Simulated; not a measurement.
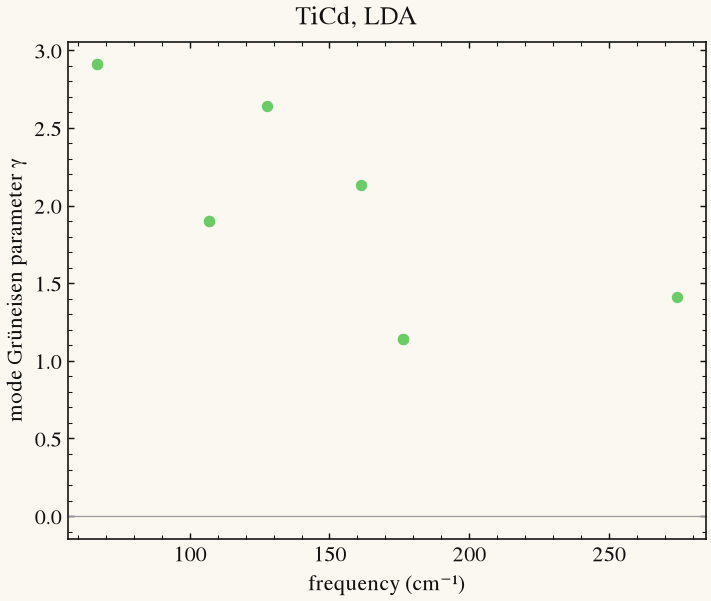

The plot gives the computed mode Grüneisen parameters against frequency for TiCd, space group P4/nmm (No. 129).

The given structure:
```yaml
crystal:
  lattice:
    - [2.82857, 0.00000, 0.00000]
    - [0.00000, 2.82857, 0.00000]
    - [0.00000, 0.00000, 8.75443]
  atoms:
    - { symbol: Ti, position: [0.00000, 0.50000, 0.61138] }
    - { symbol: Ti, position: [0.50000, 0.00000, 0.38862] }
    - { symbol: Cd, position: [0.00000, 0.50000, 0.13288] }
    - { symbol: Cd, position: [0.50000, 0.00000, 0.86712] }
```

How it was computed, with an electronic-structure code: mode Grüneisen parameters, minus d ln(frequency) over d ln(volume), from cells at 0.98 and 1.02 times the rest volume with shape and atoms relaxed, modes matched by rank; plane waves with PAW datasets, Γ-centred k mesh. Level: LDA, no spin polarisation.

wave cutoff 420 eV; k mesh 14×14×6; occupations Fermi–Dirac; smearing width 0.15 eV; phonon method linear response; q mesh 1×1×1.

What range do the mode Grüneisen parameters cover, and does any mode soften under pressure?

They run from 1.14 to 2.91; none is negative, so every mode shown stiffens under compression.

Note: metal sensitive to the k mesh.

The computed values:

```csv
at,frequency (cm⁻¹),γ
(0 0 0),66.7,2.91
(0 0 0),66.7,2.91
(0 0 0),106.9,1.90
(0 0 0),106.9,1.90
(0 0 0),127.8,2.64
(0 0 0),161.2,2.13
(0 0 0),176.3,1.14
(0 0 0),176.3,1.14
(0 0 0),274.3,1.41
```

Wall-clock times: LDA fixed-volume relaxation (2 runs, 4 atoms), 30 to 31 s each; LDA cell relaxation (4 atoms), 31 s; LDA phonon run (3 runs), 99 s to 1.7 min each. They ran on one thread of AMD EPYC 9R45 (Zen 5). Launch command: `dft run input.yaml --threads 1 --pin off --max-ram 3072MiB --backend cpu --events-out ev --progress --plain --runs-dir out`. The times give a sense of scale, and aren't a controlled comparison. The hosts were shared, and the program was a development build.
